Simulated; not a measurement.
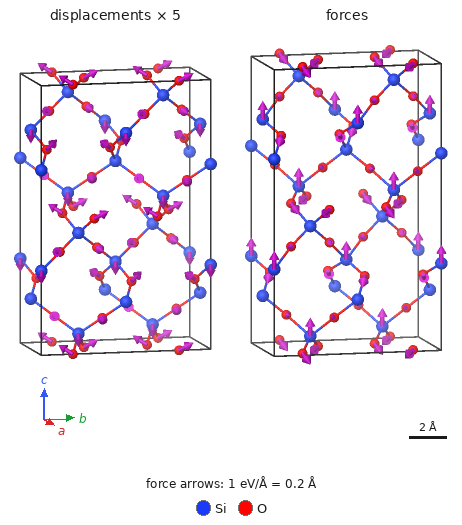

Left: a crystal of SiO2 (set up in Fddd) in its unrelaxed database cell, with purple arrows for the displacements applied to it (without the part that the change of the cell carries along). Right: the displaced structure with the computed forces. Besides, the cell is strained by +9.0 % along a, +6.3 % along c, −1.3 % along b (volume +14.4 %). Style: ball-and-stick. Shown: the conventional cell (4 times the calculation's cell), slightly off an axis. Lengths and directions refer to the drawn axes.

The calculation used DFT r2SCAN, scalar-relativistic, plane waves, PAW. (plane-wave cutoff 500 eV; k-point mesh 6 × 6 × 6; occupations gaussian; smearing width 0.02 eV; no spin polarisation)

Where do the forces point?

Answer. Atoms are displaced by up to 0.19 Å (root mean square over those that move 0.16 Å) relative to the cell. No relaxation follows. Some distances before and after: O–Si 1.618 → 1.584 to 1.892 Å, O–Si 1.602 → 1.635 to 1.766 Å. The space group (tolerance 0.01 Å) goes from Fddd (No. 70) to Fdd2 (No. 43). Energy change: +416 meV per atom. The pressure goes from 0.1 to −19.1 GPa. The principal stresses (compression positive) are −14.7 GPa along b, −20.8 GPa along a, −21.8 GPa along c. The largest forces, 5.1 eV/Å, act on 2 Si atoms of the calculation's cell. The forces mostly point back along the displacements (cosine −0.81).

Timing: of two timed runs behind this (r2SCAN single point; inputs of 12 atoms), the shorter took 19 s of wall time and the longer 25 s, on 2 threads of Intel Xeon 6975P-C (Granite Rapids). Launch command: `dft run input.yaml --threads 2 --pin off --max-ram 3584MiB --backend cpu --events-out ev --progress --plain --runs-dir out`. The hosts were shared, so the times are rough. The program was a development build.
